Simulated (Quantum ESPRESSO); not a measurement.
# Run report: MgMn₂O₄, band-structure run (part 2 of 2)

MgMn₂O₄ (7 atoms in the cell); Kohn-Sham DFT of a periodic cell, r2SCAN, SG15 PBE 1.2, spin-polarised (Quantum ESPRESSO 7.5); cutoff 1197.3 eV, 4×4×1 k-mesh, fermi-dirac of 0.05 eV, collinear spins. The structure derives from a Materials Project entry.

Geometry of the input (Å; fractional positions):
```
2.6576  -1.5367  0.0000
2.6576  1.5367  0.0000
-1.7857  0.0000  9.9459
Mn 0.9950  0.9950  0.9840
Mn 0.5053  0.5053  0.5164
Mg 0.0846  0.0846  0.2566
O  0.3750  0.3750  0.1273
O  0.7900  0.7900  0.3721
O  0.1987  0.1987  0.5962
O  0.6347  0.6347  0.9037
```

### The program's output, continued
```
     total magnetization       =     8.00 Bohr mag/cell
     absolute magnetization    =     8.58 Bohr mag/cell

     iteration # 13     ecut=    88.00 Ry     beta= 0.30
     Davidson diagonalization with overlap
     ethr =  7.21E-08,  avg # of iterations =  1.1

     total energy              =    -635.25420323 Ry
     estimated scf accuracy    <       0.00003763 Ry

     total magnetization       =     8.00 Bohr mag/cell
     absolute magnetization    =     8.58 Bohr mag/cell

     iteration # 14     ecut=    88.00 Ry     beta= 0.30
     Davidson diagonalization with overlap
     ethr =  5.88E-08,  avg # of iterations =  1.1

     total energy              =    -635.25420441 Ry
     estimated scf accuracy    <       0.00000540 Ry

     total magnetization       =     8.00 Bohr mag/cell
     absolute magnetization    =     8.58 Bohr mag/cell

     iteration # 15     ecut=    88.00 Ry     beta= 0.30
     Davidson diagonalization with overlap
     ethr =  8.44E-09,  avg # of iterations =  1.1

     total energy              =    -635.25420460 Ry
     estimated scf accuracy    <       0.00000022 Ry

     total magnetization       =     8.00 Bohr mag/cell
     absolute magnetization    =     8.59 Bohr mag/cell

     iteration # 16     ecut=    88.00 Ry     beta= 0.30
     Davidson diagonalization with overlap
     ethr =  3.41E-10,  avg # of iterations =  1.8

     total energy              =    -635.25420461 Ry
     estimated scf accuracy    <       0.00000008 Ry

     total magnetization       =     8.00 Bohr mag/cell
     absolute magnetization    =     8.59 Bohr mag/cell

     iteration # 17     ecut=    88.00 Ry     beta= 0.30
     Davidson diagonalization with overlap
     ethr =  1.20E-10,  avg # of iterations =  2.0

     total energy              =    -635.25420463 Ry
     estimated scf accuracy    <       0.00000004 Ry

     total magnetization       =     8.00 Bohr mag/cell
     absolute magnetization    =     8.59 Bohr mag/cell

     iteration # 18     ecut=    88.00 Ry     beta= 0.30
     Davidson diagonalization with overlap
     ethr =  6.72E-11,  avg # of iterations =  1.0

     Magnetic moment per site  (integrated on atomic sphere of radius R)
     atom   1 (R=0.189)  charge= 11.8561  magn=  3.4582
     atom   2 (R=0.189)  charge= 11.8682  magn=  3.4992
     atom   3 (R=0.206)  charge=  8.1426  magn=  0.0051
     atom   4 (R=0.189)  charge=  5.3533  magn=  0.0319
     atom   5 (R=0.189)  charge=  5.3914  magn=  0.0452
     atom   6 (R=0.189)  charge=  5.3552  magn= -0.0831
     atom   7 (R=0.189)  charge=  5.3504  magn= -0.0929

     End of self-consistent calculation

 ------ SPIN UP ------------

          k = 0.0000 0.0000 0.0000 (  7637 PWs)   bands (ev):

   -75.9867 -75.9204 -68.9153 -44.3395 -44.2808 -44.2743 -44.2741 -44.2374
   -44.2365 -33.7203 -33.6581 -33.6577 -11.5658 -11.2157 -10.6708 -10.2652
     2.2306   2.8220   2.8262   2.8759   2.8803   3.0510   4.2426   5.3520
     5.3566   5.3755   5.3788   5.7543   6.2007   6.2078   6.6579   6.6673
     7.1524   7.6434   9.7986   9.8066   9.8541   9.8683  12.1971  14.3155
    15.0991  16.2523  20.1413  20.4000  23.5557  23.9600

          k = 0.1991 0.3444 0.0358 (  7666 PWs)   bands (ev):

   -75.9834 -75.9171 -68.9137 -44.3352 -44.3061 -44.2817 -44.2771 -44.2688
   -44.2444 -33.7159 -33.6799 -33.6629 -11.1325 -10.8684 -10.5638 -10.2332
     2.2137   2.5793   3.0727   3.2199   3.2616   3.3466   3.9687   4.1676
     4.8501   4.8985   5.0108   5.2677   5.9787   6.3668   6.5386   6.6759
     7.3895   7.4772   8.4843   8.8429   9.4065   9.4749  14.5870  15.9825
    16.5764  18.1360  19.7487  20.3966  20.6609  21.5426

          k =-0.3982-0.6887-0.0715 (  7648 PWs)   bands (ev):

   -75.9801 -75.9137 -68.9119 -44.3384 -44.3302 -44.3021 -44.2892 -44.2716
   -44.2520 -33.7116 -33.7017 -33.6679 -10.5642 -10.5485 -10.5117 -10.1902
     1.8594   2.0941   2.9267   3.2510   3.4568   3.4938   4.3478   4.4429
     4.5480   4.6889   5.0593   5.3568   5.9477   5.9542   6.0205   6.0639
     7.0536   7.0853   8.1645   8.3402   9.0579   9.1731  16.3663  17.0550
    18.1263  18.2916  19.0181  19.9225  20.6257  20.9103

          k = 0.1991-0.3444 0.0358 (  7666 PWs)   bands (ev):

   -75.9834 -75.9171 -68.9137 -44.3352 -44.3061 -44.2817 -44.2771 -44.2688
   -44.2444 -33.7159 -33.6799 -33.6629 -11.1325 -10.8684 -10.5638 -10.2332
     2.2137   2.5793   3.0727   3.2199   3.2616   3.3466   3.9687   4.1676
     4.8501   4.8985   5.0108   5.2677   5.9787   6.3668   6.5386   6.6759
     7.3895   7.4772   8.4843   8.8429   9.4065   9.4749  14.5870  15.9825
    16.5764  18.1360  19.7487  20.3966  20.6609  21.5426

          k = 0.3982 0.0000 0.0715 (  7662 PWs)   bands (ev):

   -75.9834 -75.9170 -68.9137 -44.3352 -44.3061 -44.2819 -44.2771 -44.2683
   -44.2451 -33.7159 -33.6802 -33.6627 -11.1295 -10.8712 -10.5593 -10.2346
     2.2100   2.5845   3.0624   3.2155   3.2656   3.4053   3.9023   4.1826
     4.8421   4.9005   5.0062   5.2723   5.9780   6.3643   6.5453   6.6789
     7.3621   7.4983   8.5132   8.8367   9.3872   9.4712  14.6006  15.8605
    16.7553  18.0991  19.6357  20.3087  20.8611  21.6494

          k =-0.1991-1.0331-0.0358 (  7620 PWs)   bands (ev):

   -75.9801 -75.9137 -68.9119 -44.3310 -44.3261 -44.3011 -44.2902 -44.2715
   -44.2643 -33.7115 -33.6937 -33.6762 -10.6396 -10.5338 -10.4788 -10.1657
     2.5554   2.6917   2.7779   2.9294   3.2424   3.5182   3.8094   3.9317
     4.7274   4.8518   5.0733   5.1973   5.8989   5.9314   5.9907   6.1913
     7.0330   7.1205   8.1745   8.3235   8.7121   9.0188  17.2374  17.9643
    18.4207  19.0183  19.2254  19.8671  20.5929  21.2247

          k = 0.0000-0.6887 0.0000 (  7621 PWs)   bands (ev):

   -75.9801 -75.9137 -68.9119 -44.3308 -44.3259 -44.3012 -44.2903 -44.2715
   -44.2639 -33.7115 -33.6932 -33.6766 -10.6431 -10.5296 -10.4829 -10.1659
     2.5510   2.6885   2.7791   2.9444   3.2353   3.5235   3.8091   3.9285
     4.7323   4.8148   5.1013   5.2052   5.8960   5.9312   5.9949   6.1859
     7.0266   7.1282   8.2125   8.2796   8.7073   9.0256  17.2397  18.0428
    18.3463  18.9497  19.1899  19.9054  20.7051  21.2002

          k =-0.3982 0.6887-0.0715 (  7648 PWs)   bands (ev):

   -75.9801 -75.9137 -68.9119 -44.3384 -44.3302 -44.3021 -44.2892 -44.2716
   -44.2520 -33.7116 -33.7017 -33.6679 -10.5642 -10.5485 -10.5117 -10.1902
     1.8594   2.0941   2.9267   3.2510   3.4568   3.4938   4.3478   4.4429
     4.5480   4.6889   5.0593   5.3568   5.9477   5.9542   6.0205   6.0639
     7.0536   7.0853   8.1644   8.3402   9.0579   9.1731  16.3663  17.0550
    18.1263  18.2916  19.0181  19.9225  20.6257  20.9104

          k =-0.1991 1.0331-0.0358 (  7620 PWs)   bands (ev):

   -75.9801 -75.9137 -68.9119 -44.3310 -44.3261 -44.3011 -44.2902 -44.2715
   -44.2643 -33.7115 -33.6937 -33.6762 -10.6396 -10.5338 -10.4788 -10.1657
     2.5554   2.6917   2.7779   2.9294   3.2424   3.5182   3.8094   3.9317
     4.7274   4.8518   5.0733   5.1973   5.8989   5.9314   5.9907   6.1913
     7.0330   7.1205   8.1745   8.3235   8.7121   9.0188  17.2374  17.9643
    18.4207  19.0183  19.2254  19.8671  20.5929  21.2242

          k =-0.7965 0.0000-0.1430 (  7638 PWs)   bands (ev):

   -75.9800 -75.9137 -68.9119 -44.3390 -44.3298 -44.3019 -44.2896 -44.2714
   -44.2528 -33.7117 -33.7019 -33.6678 -10.5615 -10.5473 -10.5101 -10.1887
     1.8528   2.1139   2.9248   3.2388   3.4436   3.5082   4.3901   4.4317
     4.5367   4.6738   5.0465   5.3552   5.9453   5.9510   6.0201   6.0661
     7.0229   7.1377   8.1339   8.3763   9.0300   9.1751  16.3489  17.1560
    17.9768  18.3010  19.1025  20.0041  20.5672  20.7801

 ------ SPIN DOWN ----------

          k = 0.0000 0.0000 0.0000 (  7637 PWs)   bands (ev):

   -72.0866 -71.9727 -68.9072 -38.5781 -38.5656 -38.5346 -38.4773 -38.4748
   -38.3901 -33.7166 -33.6537 -33.6533 -11.5706 -11.3101 -10.7289 -10.2579
     2.8177   4.1465   4.2504   4.2573   4.2978   4.3025   5.2264   6.1457
     6.1502   6.6061   6.6091   6.7204  11.5222  11.5267  11.5726  11.5754
    11.7075  11.9256  13.1927  13.5051  13.5066  13.5802  13.5883  15.3546
    15.6846  17.1586  20.7760  21.1176  24.4670  24.4753

          k = 0.1991 0.3444 0.0358 (  7666 PWs)   bands (ev):

   -72.0830 -71.9691 -68.9056 -38.6152 -38.5839 -38.5275 -38.5218 -38.4870
   -38.3827 -33.7122 -33.6753 -33.6585 -11.1445 -10.9808 -10.5938 -10.1933
     2.9563   3.4528   3.9006   4.0813   4.4458   4.4629   4.4791   5.3598
     5.6763   6.0702   6.1390   6.4804  11.2681  11.3642  11.8397  11.8793
    12.0576  12.1918  12.9040  13.1952  13.3629  13.4392  15.2585  16.8134
    17.1684  18.8992  20.4746  20.9756  21.3667  22.5697

          k =-0.3982-0.6887-0.0715 (  7648 PWs)   bands (ev):

   -72.0794 -71.9655 -68.9039 -38.6595 -38.5945 -38.5674 -38.5207 -38.4973
   -38.3755 -33.7079 -33.6969 -33.6634 -10.6766 -10.6570 -10.4526 -10.1056
     2.3915   2.6820   3.2868   3.5979   4.6220   4.6656   4.9465   5.2556
     5.3125   5.7514   5.8535   5.9759  11.4884  11.5919  12.0442  12.1189
    12.2085  12.2517  12.4459  12.6194  13.1015  13.1830  17.0448  17.7536
    18.8718  19.1773  19.5299  20.6631  21.3079  21.9909

          k = 0.1991-0.3444 0.0358 (  7666 PWs)   bands (ev):

   -72.0830 -71.9691 -68.9056 -38.6152 -38.5839 -38.5275 -38.5218 -38.4870
   -38.3827 -33.7122 -33.6753 -33.6585 -11.1445 -10.9808 -10.5938 -10.1933
     2.9563   3.4528   3.9006   4.0813   4.4458   4.4629   4.4791   5.3598
     5.6763   6.0702   6.1390   6.4804  11.2681  11.3642  11.8397  11.8793
    12.0576  12.1918  12.9040  13.1952  13.3629  13.4392  15.2585  16.8134
    17.1684  18.8992  20.4746  20.9756  21.3667  22.5697

          k = 0.3982 0.0000 0.0715 (  7662 PWs)   bands (ev):

   -72.0830 -71.9691 -68.9056 -38.6231 -38.5759 -38.5279 -38.5238 -38.4853
   -38.3826 -33.7122 -33.6756 -33.6583 -11.1407 -10.9839 -10.5905 -10.1939
     2.9484   3.4809   3.8211   4.2219   4.4268   4.4318   4.4845   5.2897
     5.6666   6.0784   6.1388   6.5119  11.2691  11.3576  11.8376  11.8795
    12.0441  12.2015  12.9121  13.1887  13.3596  13.4385  15.2844  16.6281
    17.4100  18.9083  20.3226  20.7863  21.6586  22.6598

          k =-0.1991-1.0331-0.0358 (  7620 PWs)   bands (ev):

   -72.0794 -71.9655 -68.9038 -38.6493 -38.6047 -38.5525 -38.5209 -38.5127
   -38.3754 -33.7078 -33.6889 -33.6716 -10.7038 -10.6726 -10.4336 -10.0846
     3.0281   3.1930   3.3062   3.7123   4.1509   4.2875   4.4931   4.8911
     5.1641   5.4948   6.0207   6.2124  11.2980  11.3916  11.8733  11.9943
    12.2226  12.2645  12.6665  12.7915  13.1638  13.2611  17.8037  18.6528
    19.2591  19.4996  19.8916  20.5192  21.4948  22.2366

          k = 0.0000-0.6887 0.0000 (  7621 PWs)   bands (ev):

   -72.0794 -71.9655 -68.9038 -38.6400 -38.6141 -38.5501 -38.5206 -38.5148
   -38.3755 -33.7078 -33.6884 -33.6721 -10.7076 -10.6707 -10.4350 -10.0851
     3.0227   3.1879   3.3065   3.7458   4.1340   4.3075   4.4848   4.8756
     5.1299   5.5089   6.0764   6.1822  11.2971  11.3905  11.8762  11.9947
    12.2260  12.2572  12.6600  12.7935  13.1480  13.2759  17.8068  18.7502
    19.1671  19.4162  19.8310  20.6329  21.5742  22.1940

          k =-0.3982 0.6887-0.0715 (  7648 PWs)   bands (ev):

   -72.0794 -71.9655 -68.9039 -38.6595 -38.5945 -38.5674 -38.5207 -38.4973
   -38.3755 -33.7079 -33.6969 -33.6634 -10.6766 -10.6570 -10.4526 -10.1056
     2.3915   2.6820   3.2868   3.5979   4.6220   4.6656   4.9465   5.2556
     5.3125   5.7514   5.8535   5.9759  11.4884  11.5919  12.0442  12.1189
    12.2085  12.2517  12.4459  12.6194  13.1015  13.1830  17.0448  17.7536
    18.8718  19.1773  19.5299  20.6631  21.3078  21.9909

          k =-0.1991 1.0331-0.0358 (  7620 PWs)   bands (ev):

   -72.0794 -71.9655 -68.9038 -38.6493 -38.6047 -38.5525 -38.5209 -38.5127
   -38.3754 -33.7078 -33.6889 -33.6716 -10.7038 -10.6726 -10.4336 -10.0846
     3.0281   3.1930   3.3062   3.7123   4.1509   4.2875   4.4931   4.8911
     5.1641   5.4948   6.0207   6.2124  11.2980  11.3916  11.8733  11.9943
    12.2226  12.2645  12.6665  12.7915  13.1638  13.2611  17.8037  18.6528
    19.2591  19.4996  19.8916  20.5192  21.4949  22.2378

          k =-0.7965 0.0000-0.1430 (  7638 PWs)   bands (ev):

   -72.0794 -71.9655 -68.9038 -38.6679 -38.5862 -38.5697 -38.5211 -38.4957
   -38.3754 -33.7080 -33.6972 -33.6632 -10.6752 -10.6556 -10.4499 -10.1038
     2.3937   2.7059   3.2767   3.5640   4.6119   4.6666   4.9989   5.2445
     5.3764   5.7480   5.7608   5.9733  11.4884  11.5905  12.0460  12.1255
    12.2089  12.2524  12.4474  12.6218  13.0980  13.1850  17.0222  17.8539
    18.7126  19.2175  19.6303  20.6323  21.3568  21.9011

     the Fermi energy is     8.8221 ev

!    total energy              =    -635.25420463 Ry
     estimated scf accuracy    <          6.0E-09 Ry
     smearing contrib. (-TS)   =      -0.00155905 Ry
     internal energy E=F+TS    =    -635.25264558 Ry

     The total energy is F=E-TS. E is the sum of the following terms:
     one-electron contribution =    -400.00150352 Ry
     hartree contribution      =     220.15235710 Ry
     xc contribution           =     -86.51874553 Ry
     ewald contribution        =    -368.88475363 Ry

     total magnetization       =     8.00 Bohr mag/cell
     absolute magnetization    =     8.59 Bohr mag/cell

     convergence has been achieved in  18 iterations

     Forces acting on atoms (cartesian axes, Ry/au):

     atom    1 type  1   force =     0.00017848    0.00000015   -0.01009924
     atom    2 type  1   force =     0.00097556    0.00000025    0.00930461
     atom    3 type  2   force =    -0.00019022   -0.00000003   -0.00176600
     atom    4 type  3   force =    -0.00088094   -0.00000008   -0.00352841
     atom    5 type  3   force =     0.00074862    0.00000005    0.00697396
     atom    6 type  3   force =    -0.00412639   -0.00000001   -0.02381887
     atom    7 type  3   force =     0.00329490   -0.00000033    0.02293395

     Total force =     0.037099     Total SCF correction =     0.000291

=------------------------------------------------------------------------------=
   JOB DONE.
=------------------------------------------------------------------------------=
```

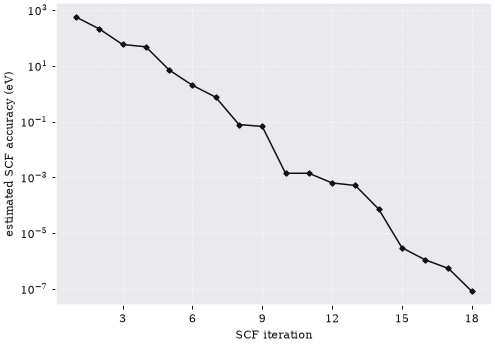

Figure 1. Convergence of the self-consistent field: estimated SCF accuracy against the iteration. The field takes 18 iterations in all.

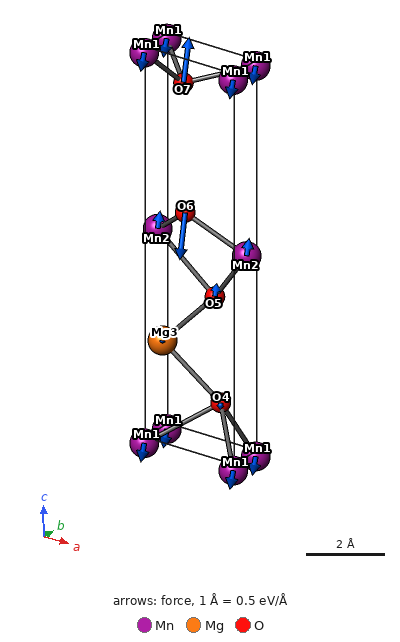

Figure 2. Forces on the atoms as blue arrows (ball-and-stick view of the reduced cell, seen slightly off an axis; atoms are numbered from 1 in the order of the input). The largest act on O6 (0.62 eV/Å); O7 (0.60 eV/Å); Mn1 (0.26 eV/Å); Mn2 (0.24 eV/Å). 

A run of the r2SCAN band structure behind this (7 atoms in its input) needed 16 min of wall time on 4 MPI ranks of Arm Neoverse V1. The host was shared, so the time is rough.
